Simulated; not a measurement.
Run report: SiC, single-point calculation

- system: SiC (slab, 12 atoms in the cell)
- method: DFT PBE, scalar-relativistic, plane waves, PAW, no spin polarisation

The structure derives from an entry of the Crystallography Open Database. It belongs to a series of runs on one base structure; here: (1 0 0) slab cut from the bulk. Figures and captions count atoms from 1; the log counts them from 0 in places.

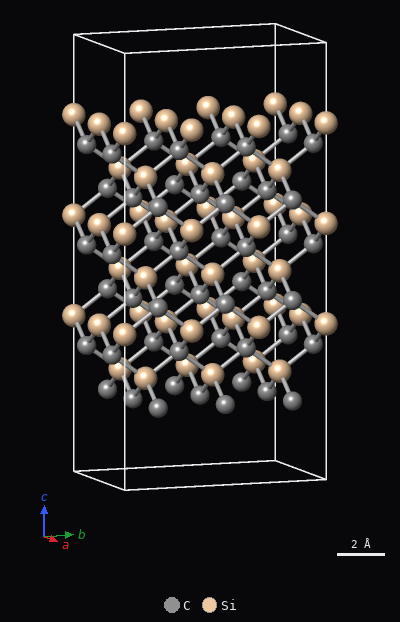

Figure 1. The structure as given in the input (ball-and-stick view of the 2 × 3 repeat of the cell, with the vacuum cut short, seen slightly off an axis). An atom can appear more than once, as a periodic image.

## Results in brief

- outcome: converged
- electrons treated: 48
- free energy: −5316.8513 eV
- work function, top face: 5.74 eV
- work function, bottom face: 7.30 eV
- Fermi energy: 1.429 eV
- gap on the k-point mesh: none (metallic)
- work function (upper face): 5.74 eV
- largest force (length of the vector): 1.999 eV/Å
- hardware: 1 thread of Intel Xeon @ 2.50GHz (Skylake/Cascade Lake), 189 GiB of memory available, shared host
- wall time: 66 s
- peak memory: 0.52 GiB

## Input file
```yaml
crystal:
  lattice:
    - [3.0969355084, 0.0, 0.0]
    - [0.0, 3.0969355084, 0.0]
    - [0.0, 0.0, 27.044252544]
  atoms:
    - { symbol: C, position: [0.0, 0.5, 0.2773232497] }
    - { symbol: Si, position: [0.5, 0.5, 0.3178099315] }
    - { symbol: C, position: [0.5, 0.0, 0.3582966134] }
    - { symbol: Si, position: [0.0, 0.0, 0.3987832953] }
    - { symbol: C, position: [0.0, 0.5, 0.4392699772] }
    - { symbol: Si, position: [0.5, 0.5, 0.4797566591] }
    - { symbol: C, position: [0.5, 0.0, 0.5202433409] }
    - { symbol: Si, position: [0.0, 0.0, 0.5607300228] }
    - { symbol: C, position: [0.0, 0.5, 0.6012167047] }
    - { symbol: Si, position: [0.5, 0.5, 0.6417033866] }
    - { symbol: C, position: [0.5, 0.0, 0.6821900685] }
    - { symbol: Si, position: [0.0, 0.0, 0.7226767503] }
basis:
  ecutwfc: 420
kpoints:
  mp_grid: { grid: [9, 9, 1] }
hamiltonian:
  xc: pbe
scf:
  occupations: { method: gaussian, width: 0.05 }
output:
  forces: true
  stress: true
  eigenvalues: true
efield:
  axis: 3
  dipole_correction: true
  ramp_width: 0.04
```

Launched with:
```bash
dft run input.yaml --threads 1 --pin off --max-ram 2560MiB --backend cpu --events-out ev --progress --plain --runs-dir out
```

## Output
```
Engine: dft, x86_64-unknown-linux-gnu
Pseudopotentials: kind: paw
Pseudopotential: C, paw, valence charge 4, recommended cutoff 420 eV (normal), C.paw
Pseudopotential: Si, paw, valence charge 4, recommended cutoff 420 eV (normal), Si.paw
Functional definition: PBE
  parameter kappa = 0.804
  parameter beta = 0.06672455060314922
  exchange = pbe_x(kappa = kappa, mu = beta*pi^2/3)
  correlation = pbe_c(beta = beta)
Crystal: 12 atoms, lattice volume = 259.382 Å³
Basis set: ecut = 420 eV, 5083 PW (Γ), exchange–correlation on 48×48×384 points (8 copies of the dense FFT grid, shifted against one another)
Bands: 36, of which v1, the nominal top of the filled ones, is band 24 counted from 1 (23 counted from 0)
Symmetry: 4 space group operations
Space group: Pmm2 (ITA 25), of the structure as read, at distance tolerance 6.4e-5 Å
k-points: 25 of 81
Non-local potential: C, projectors of the file, l = 0: 2, l = 1: 2, l = 2: 1
Non-local potential: Si, projectors of the file, l = 0: 2, l = 1: 2, l = 2: 2
PAW form: soft (Blöchl's): semilocal exchange-correlation on the pseudo side does not see the compensation charge
PAW one-centre angular grid: C, 110 points (default); XC on 64 Gauss nodes
PAW one-centre angular grid: Si, 110 points (default); XC on 64 Gauss nodes
Initial density: superposition of atomic densities (neutral atoms: chi_scale 0, normalization atom), corrected by the library's trained network
Initial wavefunctions: pseudopotential atomic-orbital guess
Functional: x = pbe(κ = 0.804, μ = 0.2195149727645171), c = pbe(β = 0.06672455060314922)
SCF iter   1: F=—  HF=-5316.862721 eV  |F-HF|=—  |Δ(HF+E_count)|=         —  Δρ=3.48e-3  dr2=7.41e-2  ethr=1.77e-3  p=0.085 e·Å  D=5.93e-2 V/Å  ΔV_dip=-1.60 eV  dr2_dipole=1.50e-4  V_vac-E_F(+/−)=5.71/7.31 eV  ⟨swp⟩=8.6  Hψ=5630  notcnv=0  defer=68
efield: sawtooth ramp at fractional position 0.9800 (placed from the atoms, in the widest stretch of the axis that holds none; the zero of the levels goes with the place), width 0.0400; the density the first Hamiltonian is built on has a dipole p = 0.085 e·Å; the dipole correction subtracts the counter field D = 5.93e-2 V/Å, which shifts the + side's vacuum level by -1.60 eV against the − side's; the planar-averaged density in the ramp window peaks in size at 8.6e-5 e/Å³
preconditioner: auto → LDOS  [metal: Δε(μ)=0.025 eV  Ē_g=10.808 eV  σ=0.050 eV  W_gap=0.28  n_scr=28 (ndim 8)  ℏωp=16.0 eV  f_vac=0.430  D(μ)=2.75/eV (n_scr^D=10)  β→1.0]
SCF iter   2: F=—  HF=-5316.872629 eV  |F-HF|=—  |Δ(HF+E_count)|=   9.91e-3  Δρ=4.25e-3  dr2=7.87e-1  ethr=1.54e-4  p=0.092 e·Å  D=6.39e-2 V/Å  ΔV_dip=-1.73 eV  dr2_dipole=6.37e-1  V_vac-E_F(+/−)=5.56/7.29 eV  ⟨swp⟩=3.4  Hψ=1831  notcnv=0  defer=153
SCF iter   3: F=—  HF=-5316.852093 eV  |F-HF|=—  |Δ(HF+E_count)|=   2.05e-2  Δρ=1.15e-3  dr2=7.39e-3  ethr=1.54e-4  p=0.082 e·Å  D=5.70e-2 V/Å  ΔV_dip=-1.54 eV  dr2_dipole=1.21e-4  V_vac-E_F(+/−)=5.72/7.26 eV  ⟨swp⟩=2.8  Hψ=1240  notcnv=0  defer=153
SCF iter   4: F=—  HF=-5316.856379 eV  |F-HF|=—  |Δ(HF+E_count)|=   4.29e-3  Δρ=1.24e-3  dr2=3.06e-2  ethr=1.54e-5  p=0.094 e·Å  D=6.56e-2 V/Å  ΔV_dip=-1.77 eV  dr2_dipole=6.26e-3  V_vac-E_F(+/−)=5.50/7.28 eV  ⟨swp⟩=3.6  Hψ=2219  notcnv=0  defer=150
SCF iter   5: F=—  HF=-5316.851832 eV  |F-HF|=—  |Δ(HF+E_count)|=   4.55e-3  Δρ=5.74e-4  dr2=4.90e-3  ethr=1.54e-5  p=0.083 e·Å  D=5.81e-2 V/Å  ΔV_dip=-1.57 eV  dr2_dipole=4.04e-4  V_vac-E_F(+/−)=5.72/7.29 eV  ⟨swp⟩=2.7  Hψ=1442  notcnv=0  defer=150
SCF iter   6: F=—  HF=-5316.851441 eV  |F-HF|=—  |Δ(HF+E_count)|=   3.91e-4  Δρ=3.90e-4  dr2=1.74e-3  ethr=1.02e-5  p=0.088 e·Å  D=6.11e-2 V/Å  ΔV_dip=-1.65 eV  dr2_dipole=1.31e-3  V_vac-E_F(+/−)=5.64/7.29 eV  ⟨swp⟩=2.1  Hψ=996  notcnv=0  defer=150
SCF iter   7: F=—  HF=-5316.851394 eV  |F-HF|=—  |Δ(HF+E_count)|=   4.73e-5  Δρ=3.02e-4  dr2=1.44e-3  ethr=3.63e-6  p=0.087 e·Å  D=6.07e-2 V/Å  ΔV_dip=-1.64 eV  dr2_dipole=1.01e-3  V_vac-E_F(+/−)=5.66/7.30 eV  ⟨swp⟩=2.2  Hψ=987  notcnv=0  defer=150
SCF iter   8: F=—  HF=-5316.851351 eV  |F-HF|=—  |Δ(HF+E_count)|=   4.26e-5  Δρ=1.80e-4  dr2=1.02e-3  ethr=3.00e-6  p=0.088 e·Å  D=6.14e-2 V/Å  ΔV_dip=-1.66 eV  dr2_dipole=9.87e-4  V_vac-E_F(+/−)=5.65/7.32 eV  ⟨swp⟩=1.2  Hψ=773  notcnv=0  defer=150
SCF iter   9: F=—  HF=-5316.851294 eV  |F-HF|=—  |Δ(HF+E_count)|=   5.68e-5  Δρ=1.13e-4  dr2=6.84e-4  ethr=2.13e-6  p=0.088 e·Å  D=6.11e-2 V/Å  ΔV_dip=-1.65 eV  dr2_dipole=7.02e-4  V_vac-E_F(+/−)=5.67/7.32 eV  ⟨swp⟩=1.1  Hψ=753  notcnv=0  defer=150
SCF iter  10: F=—  HF=-5316.851252 eV  |F-HF|=—  |Δ(HF+E_count)|=   4.23e-5  Δρ=8.12e-5  dr2=4.66e-4  ethr=1.43e-6  p=0.087 e·Å  D=6.06e-2 V/Å  ΔV_dip=-1.64 eV  dr2_dipole=4.82e-4  V_vac-E_F(+/−)=5.68/7.32 eV  ⟨swp⟩=1.2  Hψ=768  notcnv=0  defer=150
SCF iter  11: F=—  HF=-5316.851150 eV  |F-HF|=—  |Δ(HF+E_count)|=   1.02e-4  Δρ=5.36e-5  dr2=1.14e-5  ethr=9.70e-7  p=0.083 e·Å  D=5.78e-2 V/Å  ΔV_dip=-1.56 eV  dr2_dipole=1.40e-7  V_vac-E_F(+/−)=5.75/7.31 eV  ⟨swp⟩=2.1  Hψ=1063  notcnv=0  defer=150
SCF iter  12: F=—  HF=-5316.851276 eV  |F-HF|=—  |Δ(HF+E_count)|=   1.26e-4  Δρ=1.88e-5  dr2=3.15e-6  ethr=2.38e-8  p=0.083 e·Å  D=5.79e-2 V/Å  ΔV_dip=-1.57 eV  dr2_dipole=1.79e-6  V_vac-E_F(+/−)=5.74/7.31 eV  ⟨swp⟩=2.3  Hψ=1555  notcnv=0  defer=147
SCF iter  13: F=—  HF=-5316.851277 eV  |F-HF|=—  |Δ(HF+E_count)|=   4.10e-7  Δρ=9.98e-6  dr2=3.78e-7  ethr=6.56e-9  p=0.083 e·Å  D=5.77e-2 V/Å  ΔV_dip=-1.56 eV  dr2_dipole=8.77e-9  V_vac-E_F(+/−)=5.74/7.30 eV  ⟨swp⟩=2.5  Hψ=1165  notcnv=0  defer=147
SCF iter  14: F=-5316.851277 eV  HF=-5316.851277 eV  |F-HF|=1.59e-7  |Δ(HF+E_count)|=   2.89e-7  Δρ=5.62e-6  dr2=9.13e-8  ethr=2.08e-10  p=0.083 e·Å  D=5.77e-2 V/Å  ΔV_dip=-1.56 eV  dr2_dipole=1.82e-11  V_vac-E_F(+/−)=5.74/7.30 eV  ⟨swp⟩=18.1  Hψ=6589  notcnv=0
SCF 1 converged in 14 iterations: F = -5316.851277 eV  dr2 = 9.13e-8
  greatest PAW one-centre occupation: 0.690 electrons in one spin orbital (limit 2), on the C atom at site 0 (counted from 0), in its partial waves of l = 0
```

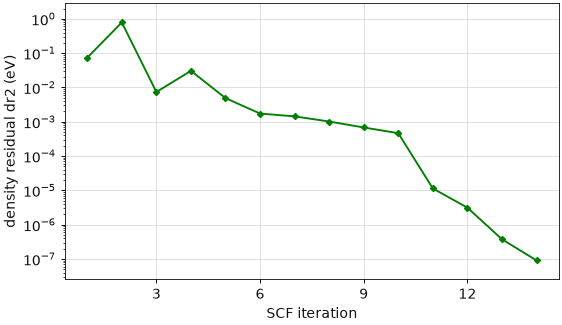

Figure 2. Convergence of the self-consistent field: density residual dr2 against the SCF iteration. The residual falls unevenly and jumps up by a factor of two or more 2 times on the way down.

```
SCF converged after 14 iterations
Free energy (F): -5316.851277 eV
Harris-Foulkes:  -5316.851277 eV  (|F-HF|=1.59e-7)
Internal energy: -5316.847821 eV  (E = F + TS)
E sigma→0 (E₀):  -5316.849549 eV
Entropy (-TS):   -0.003456 eV (-0.288 meV/atom)
Fermi energy:    1.429176 eV
Dipole field:    D = 0.057720 V/Å  (p = 0.082738 e·Å, saw-weighted, corrected)
Work function:   Φ+ = 5.7421 eV   Φ− = 7.3031 eV
Levels:          The Fermi level and band energies are counted from a zero that moves with the ramp; work functions are not
--- Per-component energies (eV) ---
  E_band       = -220.038320
  E_kinetic    = 791.790259
  E_local      = -26319.103416  (includes V_loc(G=0)·N_el)
  E_nonlocal   = 311.228595
  E_hartree    = 12846.577319
  E_xc         = -624.152921
  E_vxc        = -644.238512  (∫ρ·V_xc dr)
  E_paw        = -3670.430915  (= ΣΔE_a)
  E_vpaw       = -52.868444  (= ΣTr[D̂ρ^β])
  E_aug_tail   = 0.000069  (compensation charges beyond the density's cutoff)
  E_efield     = 0.002388  (sawtooth field / dipole correction)
  E_vefield    = 0.004776  (∫n·V_field dr)
  E_ewald      = 11347.240802
  E_smearing   = -0.003456  (= −TS)
  E_closure    = 0.000000  (closes the sum)
  Σ components = -5316.851277   (vs F -5316.851277, Δ=0.00e0)
--- Forces (eV/Å), atoms counted from 1 ---
  atom   1  C      0.00000000     0.00000000     1.98464767
  atom   2  Si     0.00000000     0.00000000    -1.99865344
  atom   3  C      0.00000000     0.00000000     0.30265317
  atom   4  Si     0.00000000     0.00000000    -0.36820795
  atom   5  C      0.00000000     0.00000000     0.07321113
  atom   6  Si     0.00000000     0.00000000    -0.00332010
  atom   7  C      0.00000000     0.00000000     0.01051953
  atom   8  Si     0.00000000     0.00000000     0.01772748
  atom   9  C      0.00000000     0.00000000     0.02134637
  atom  10  Si     0.00000000     0.00000000     0.01409873
  atom  11  C      0.00000000     0.00000000    -0.37740139
  atom  12  Si     0.00000000     0.00000000     0.32323087
  max |Σ_I F_I| component: 1.48e-4 eV/Å
--- Stress (GPa, compression-positive) ---
        0.622894       0.000000       0.000000
        0.000000      -3.432437       0.000000
        0.000000       0.000000      -1.323821
  P = ⅓ Tr σ = -1.3778 GPa (-13.778 kbar)
--- Band table (eV; the first three rows and the last of 25) ---
  k-point 0: bands = ["-14.2341", "-13.7015", "-12.8798", "-11.8071", "-10.5432", "-8.9929", "-6.4930", "-4.9894", "-3.3023", "-2.1415", "-2.1383", "-1.7200", "-1.7034", "-1.6898", "-1.0945", "-1.0485", "-0.3404", "-0.2568", "-0.2524", "0.4202", "0.5093", "0.9176", "1.1670", "1.2534", "2.5946", "3.1579", "3.4727", "4.5549", "5.3675", "5.6174", "6.0769", "6.4873", "7.0690", "7.2136", "7.4247", "7.4324"]
  k-point 1: bands = ["-14.0764", "-13.5479", "-12.7342", "-11.6762", "-10.4419", "-8.9589", "-6.3723", "-5.0462", "-3.7002", "-2.8958", "-2.5398", "-2.1058", "-2.0252", "-1.6133", "-1.4194", "-1.0053", "-0.9528", "-0.3078", "-0.2795", "0.2084", "0.4403", "0.9965", "1.1636", "1.2764", "2.8303", "3.1642", "3.9292", "4.8502", "5.8961", "6.1153", "6.6722", "6.8017", "6.9011", "7.3578", "7.6967", "7.8327"]
  k-point 2: bands = ["-13.6090", "-13.0950", "-12.3104", "-11.3096", "-10.1986", "-8.9502", "-6.1238", "-5.5616", "-4.8818", "-4.2449", "-3.4758", "-3.2359", "-2.1338", "-1.8706", "-1.6889", "-1.3098", "-0.7614", "-0.5918", "-0.1991", "-0.1302", "0.4572", "0.9726", "1.1332", "1.1835", "2.2533", "3.8126", "4.1892", "5.0579", "6.1324", "6.6008", "7.1697", "7.6021", "7.8838", "8.1235", "8.4683", "8.6130"]
  k-point 24: bands = ["-9.8362", "-9.6200", "-9.4278", "-9.4128", "-9.3170", "-7.6196", "-6.6750", "-6.3311", "-6.2785", "-6.1315", "-5.5434", "-5.4200", "-4.0763", "-3.9009", "-3.3165", "-3.0234", "-2.9422", "-2.8341", "-2.5433", "-2.4148", "-2.3580", "-1.8668", "0.3729", "0.7457", "1.0015", "1.6767", "3.1528", "3.5532", "4.5309", "5.2730", "5.7267", "6.3026", "6.6962", "6.9672", "7.2495", "7.7839"]
```

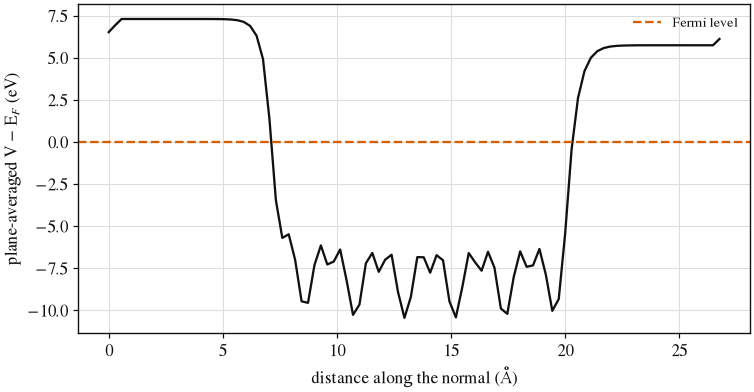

Figure 3. Plane average of the electrostatic potential energy of an electron across the cell, from the Fermi level. The vacuum level lies 5.74 eV above the Fermi level on the upper side and 7.30 eV on the lower.

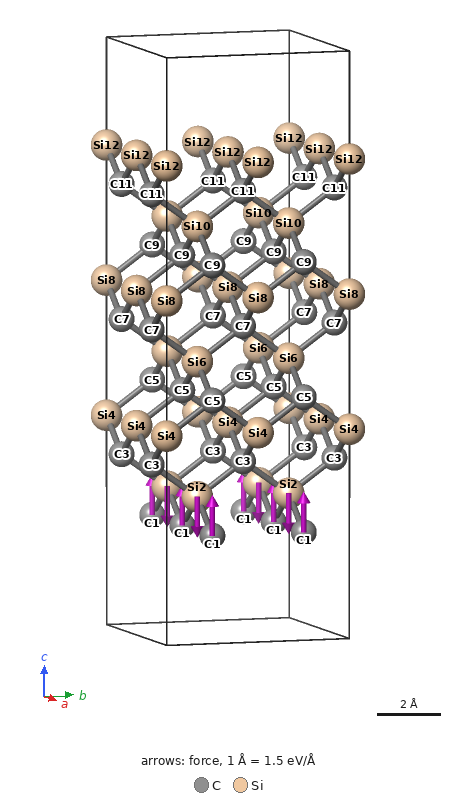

Figure 4. Forces on the atoms as pink arrows (ball-and-stick view of the 2 × 2 repeat of the cell, with the vacuum cut short, seen slightly off an axis; atoms are numbered from 1 in the order of the input); the smallest are left out. The largest act on Si2 (2.00 eV/Å); C1 (1.98 eV/Å). The geometry is not a stationary point of this energy.
